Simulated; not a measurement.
# CO2: single-point calculation

CO2 (molecule in a box, 6 atoms in the cell), computed with DFT PBE+D3(BJ), scalar-relativistic, plane waves, PAW, no spin polarisation.

The structure derives from an entry of the Crystallography Open Database. It belongs to a series of runs on one base structure; here: the molecular layer at its places in the relaxed adsorbed structure. Figures and captions count atoms from 1; the log counts them from 0 in places.

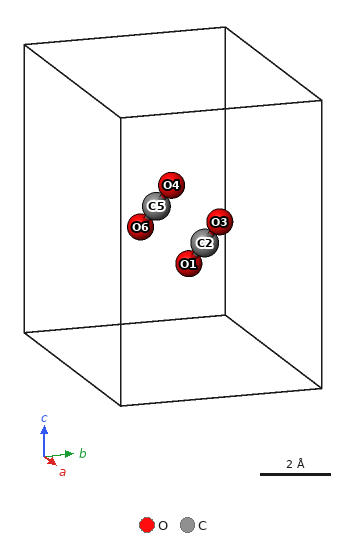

Fig. 1: The structure (ball-and-stick view of the cell of the calculation, with the vacuum cut short, seen slightly off an axis; atoms are numbered from 1 in the order of the input). Near neighbours in the crystal (not all of them lie inside the picture): O has 1 C at 1.16 to 1.18 Å; C has 2 O at 1.16 to 1.18 Å.

## Input file
```yaml
crystal:
  lattice:
    - [8.6961437644, 0.0, 0.0]
    - [0.0, 6.149102226, 0.0]
    - [0.0, 0.0, 24.5221078233]
  atoms:
    - { symbol: O, position: [0.7609442257, 0.4536110797, 0.655894551] }
    - { symbol: C, position: [0.8559698943, 0.4869025934, 0.6889943516] }
    - { symbol: O, position: [0.9485498716, 0.5176173095, 0.7224514699] }
    - { symbol: O, position: [1.4487064976, 1.5176179058, 0.7223097129] }
    - { symbol: C, position: [1.3558049841, 1.486783294, 0.6889654014] }
    - { symbol: O, position: [1.2604621084, 1.4534894296, 0.655970627] }
basis:
  ecutwfc: 420
kpoints:
  mp_grid: { grid: [2, 3, 1] }
hamiltonian:
  xc: pbe
  dispersion: d3bj
scf:
  occupations: { method: gaussian, width: 0.05 }
output:
  forces: true
  eigenvalues: true
  write_density: true
  volumetric_format: npy
efield:
  axis: 3
  dipole_correction: true
  ramp_width: 0.04
```

Command:
```bash
dft run input.yaml --threads 4 --pin off --max-ram 10240MiB --backend cpu --events-out ev --progress --plain --runs-dir out
```

## What the program printed
```
Engine: dft, aarch64-unknown-linux-gnu
Pseudopotentials: kind: paw
Pseudopotential: O, paw, valence charge 6, recommended cutoff 420 eV (normal), O.paw
Pseudopotential: C, paw, valence charge 4, recommended cutoff 420 eV (normal), C.paw
Functional definition: PBE
  parameter kappa = 0.804
  parameter beta = 0.06672455060314922
  exchange = pbe_x(kappa = kappa, mu = beta*pi^2/3)
  correlation = pbe_c(beta = beta)
Crystal: 6 atoms, lattice volume = 1311.282 Å³
Basis set: ecut = 420 eV, 25629 PW (Γ), exchange–correlation on 120×90×360 points (8 copies of the dense FFT grid, shifted against one another)
Bands: 22, of which v1, the nominal top of the filled ones, is band 16 counted from 1 (15 counted from 0)
Symmetry: 1 space group operations
Space group: P1 (ITA 1), of the structure as read, at distance tolerance 1.1e-4 Å
k-points: 4 of 6 (time reversal used)
Non-local potential: O, projectors of the file, l = 0: 2, l = 1: 2, l = 2: 1
Non-local potential: C, projectors of the file, l = 0: 2, l = 1: 2, l = 2: 1
PAW form: soft (Blöchl's): semilocal exchange-correlation on the pseudo side does not see the compensation charge
PAW one-centre angular grid: O, 110 points (default); XC on 64 Gauss nodes
PAW one-centre angular grid: C, 110 points (default); XC on 64 Gauss nodes
Initial density: superposition of atomic densities (neutral atoms: chi_scale 0, normalization atom), corrected by the library's trained network
Initial wavefunctions: pseudopotential atomic-orbital guess
Functional: x = pbe(κ = 0.804, μ = 0.2195149727645171), c = pbe(β = 0.06672455060314922)
SCF iter   1: F=—  HF=-2769.800603 eV  |F-HF|=—  |Δ(HF+E_count)|=         —  Δρ=2.50e-3  dr2=8.91e-2  ethr=1.77e-3  p=0.007 e·Å  D=9.49e-4 V/Å  ΔV_dip=-0.02 eV  dr2_dipole=1.12e-6  V_vac-E_F(+/−)=5.30/5.32 eV  ⟨swp⟩=7.5  Hψ=539  notcnv=0
efield: sawtooth ramp at fractional position 0.1692 (placed from the atoms, in the widest stretch of the axis that holds none; the zero of the levels goes with the place), width 0.0400; the density the first Hamiltonian is built on has a dipole p = 0.007 e·Å; the dipole correction subtracts the counter field D = 9.49e-4 V/Å, which shifts the + side's vacuum level by -0.02 eV against the − side's; the planar-averaged density in the ramp window peaks in size at 9.4e-7 e/Å³
preconditioner: auto → Resta (q_TF=auto, 1.469 Å⁻¹)  ε∞=1.2  [insulator: Δε(μ)=7.169 eV  Ē_g=11.116 eV  σ=0.050 eV  W_gap=1.00  n_scr=80 (ndim 8)  ℏωp=5.0 eV  f_vac=0.892  D(μ)=0.00/eV (n_scr^D=0)  ε∞_Penn≈1.2  vacuum switching on, ρ_ref=9.0e-3 e/Å³]
SCF iter   2: F=—  HF=-2769.792796 eV  |F-HF|=—  |Δ(HF+E_count)|=   7.81e-3  Δρ=1.81e-3  dr2=2.82e-2  ethr=2.79e-4  p=0.009 e·Å  D=1.22e-3 V/Å  ΔV_dip=-0.03 eV  dr2_dipole=1.89e-7  V_vac-E_F(+/−)=5.31/5.34 eV  ⟨swp⟩=3.0  Hψ=220  notcnv=0  defer=5
SCF iter   3: F=—  HF=-2769.787162 eV  |F-HF|=—  |Δ(HF+E_count)|=   5.63e-3  Δρ=5.52e-4  dr2=1.58e-3  ethr=8.82e-5  p=0.008 e·Å  D=1.15e-3 V/Å  ΔV_dip=-0.03 eV  dr2_dipole=3.90e-7  V_vac-E_F(+/−)=5.35/5.38 eV  ⟨swp⟩=2.0  Hψ=150  notcnv=0  defer=5
SCF iter   4: F=—  HF=-2769.789023 eV  |F-HF|=—  |Δ(HF+E_count)|=   1.86e-3  Δρ=1.32e-4  dr2=1.76e-4  ethr=4.92e-6  p=0.010 e·Å  D=1.43e-3 V/Å  ΔV_dip=-0.04 eV  dr2_dipole=1.69e-6  V_vac-E_F(+/−)=5.36/5.40 eV  ⟨swp⟩=3.0  Hψ=153  notcnv=0  defer=5
SCF iter   5: F=—  HF=-2769.789182 eV  |F-HF|=—  |Δ(HF+E_count)|=   1.59e-4  Δρ=1.31e-4  dr2=2.33e-4  ethr=5.50e-7  p=0.008 e·Å  D=1.11e-3 V/Å  ΔV_dip=-0.03 eV  dr2_dipole=3.59e-6  V_vac-E_F(+/−)=5.37/5.40 eV  ⟨swp⟩=2.0  Hψ=147  notcnv=0  defer=5
SCF iter   6: F=—  HF=-2769.789148 eV  |F-HF|=—  |Δ(HF+E_count)|=   3.37e-5  Δρ=2.54e-5  dr2=7.64e-6  ethr=5.50e-7  p=0.009 e·Å  D=1.28e-3 V/Å  ΔV_dip=-0.03 eV  dr2_dipole=1.11e-7  V_vac-E_F(+/−)=5.37/5.40 eV  ⟨swp⟩=2.5  Hψ=136  notcnv=0  defer=5
SCF iter   7: F=—  HF=-2769.789160 eV  |F-HF|=—  |Δ(HF+E_count)|=   1.13e-5  Δρ=4.66e-6  dr2=1.90e-7  ethr=2.39e-8  p=0.010 e·Å  D=1.31e-3 V/Å  ΔV_dip=-0.03 eV  dr2_dipole=2.13e-9  V_vac-E_F(+/−)=5.37/5.40 eV  ⟨swp⟩=2.8  Hψ=146  notcnv=0  defer=5
SCF iter   8: F=-2769.789160 eV  HF=-2769.789160 eV  |F-HF|=1.77e-8  |Δ(HF+E_count)|=   4.94e-8  Δρ=1.74e-6  dr2=2.77e-8  ethr=3.13e-10  p=0.010 e·Å  D=1.32e-3 V/Å  ΔV_dip=-0.03 eV  dr2_dipole=4.74e-12  V_vac-E_F(+/−)=5.37/5.40 eV  ⟨swp⟩=14.2  Hψ=516  notcnv=0
SCF 1 converged in 8 iterations: F = -2769.789160 eV  dr2 = 2.77e-8
  greatest PAW one-centre occupation: 0.885 electrons in one spin orbital (limit 2), on the O atom at site 2 (counted from 0), in its partial waves of l = 0
```

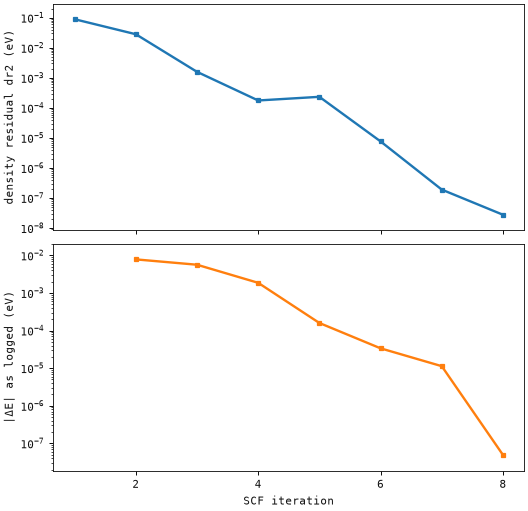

Fig. 2: Convergence of the self-consistent field: density residual dr2 and size of the energy change against the SCF iteration. The residual falls almost steadily, with no more than small rises.

```
SCF converged after 8 iterations
Free energy (F): -2769.789160 eV
Harris-Foulkes:  -2769.789160 eV  (|F-HF|=1.77e-8)
Internal energy: -2769.789160 eV  (E = F + TS)
E sigma→0 (E₀):  -2769.789160 eV
Fermi energy:    -4.905566 eV
Dipole field:    D = 0.001321 V/Å  (p = 0.009570 e·Å, saw-weighted, corrected)
Work function:   Φ+ = 5.3715 eV   Φ− = 5.4039 eV
Levels:          The Fermi level and band energies are counted from a zero that moves with the ramp; work functions are not
--- Per-component energies (eV) ---
  E_band       = -496.421917
  E_kinetic    = 869.087510
  E_local      = -9251.106115  (includes V_loc(G=0)·N_el)
  E_nonlocal   = 249.756702
  E_hartree    = 4138.174128
  E_xc         = -382.475804
  E_vxc        = -483.344992  (∫ρ·V_xc dr)
  E_paw        = -831.390963  (= ΣΔE_a)
  E_vpaw       = -157.171174  (= ΣTr[D̂ρ^β])
  E_aug_tail   = 0.009780  (compensation charges beyond the density's cutoff)
  E_efield     = 0.000006  (sawtooth field / dipole correction)
  E_vefield    = 0.000075  (∫n·V_field dr)
  E_ewald      = 2438.250939
  E_disp       = -0.095343  (pairwise vdW)
  E_smearing   = -0.000000  (= −TS)
  E_closure    = 0.000000  (closes the sum)
  Σ components = -2769.789160   (vs F -2769.789160, Δ=0.00e0)
--- Forces (eV/Å), atoms counted from 1 ---
  atom   1  O      0.41143618     0.12435823     0.27432010
  atom   2  C     -0.77019129    -0.25682068    -0.58111445
  atom   3  O      0.35858897     0.13249082     0.30688346
  atom   4  O      0.35102201     0.12827207     0.29748533
  atom   5  C     -0.77454788    -0.25301107    -0.58232015
  atom   6  O      0.42363633     0.12471801     0.28467092
  max |Σ_I F_I| component: 7.48e-5 eV/Å
--- Band table (eV) ---
  k-point 0: bands = ["-28.7350", "-28.7075", "-27.7215", "-27.6961", "-13.4881", "-13.4731", "-12.4903", "-12.3334", "-12.3036", "-12.2511", "-12.2479", "-12.0675", "-8.8577", "-8.7136", "-8.6444", "-8.4749", "-1.3367", "-0.2034", "-0.1646", "-0.0544", "-0.0163", "0.3079"]
  k-point 1: bands = ["-28.7349", "-28.7075", "-27.7215", "-27.6961", "-13.4879", "-13.4731", "-12.4898", "-12.3333", "-12.3075", "-12.2541", "-12.2477", "-12.0673", "-8.8575", "-8.7165", "-8.6457", "-8.4748", "-0.9016", "-0.1957", "-0.1865", "-0.0588", "-0.0044", "0.7109"]
  k-point 2: bands = ["-28.7215", "-28.7214", "-27.7087", "-27.7085", "-13.4880", "-13.4856", "-12.3150", "-12.3133", "-12.2778", "-12.2775", "-12.2588", "-12.2581", "-8.6795", "-8.6781", "-8.6567", "-8.6552", "-0.8114", "-0.8100", "-0.1080", "-0.1044", "-0.1018", "-0.0981"]
  k-point 3: bands = ["-28.7214", "-28.7214", "-27.7087", "-27.7085", "-13.4879", "-13.4855", "-12.3147", "-12.3130", "-12.2813", "-12.2810", "-12.2586", "-12.2579", "-8.6816", "-8.6800", "-8.6565", "-8.6551", "-0.4106", "-0.4035", "-0.1233", "-0.1126", "-0.0679", "-0.0591"]
```

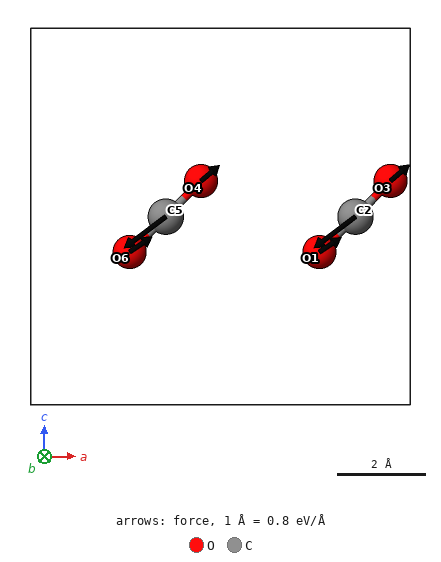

Fig. 3: Forces on the atoms as black arrows (ball-and-stick view of the cell of the calculation, with the vacuum cut short, along the b axis; atoms are numbered from 1 in the order of the input). The largest act on C2, C5 (1.00 eV/Å); O6 (0.53 eV/Å); O1 (0.51 eV/Å); O3 (0.49 eV/Å), among others. The geometry is not a stationary point of this energy.

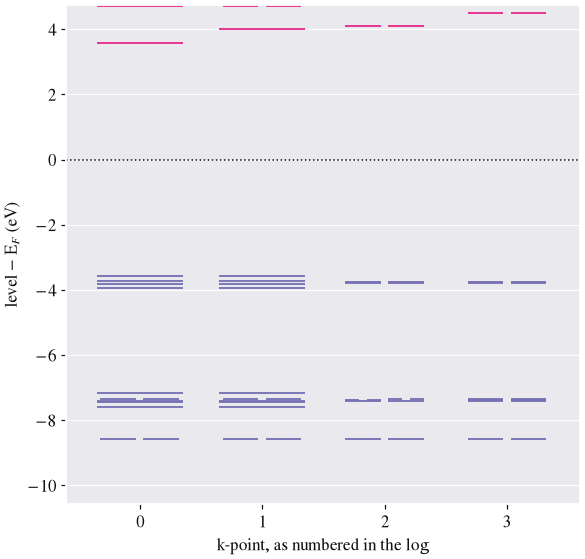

Fig. 4: Kohn–Sham levels near the Fermi level (dotted) at the few k-points that the log prints; levels within 0.02 eV of each other stand side by side. Among these points the highest filled and lowest empty levels are 7.14 eV apart, which is the gap on the mesh.

## Summary

```csv
quantity,value
outcome,converged
electrons treated,32
free energy,−2769.7892 eV
Fermi energy,−4.906 eV
gap on the k-point mesh,7.14 eV
largest force (length of the vector),1.002 eV/Å
hardware,"4 threads of Arm Neoverse V2, 24 GiB of memory available, shared host"
wall time,3.5 s (CPU time 11 s)
peak memory,1.1 GiB
```
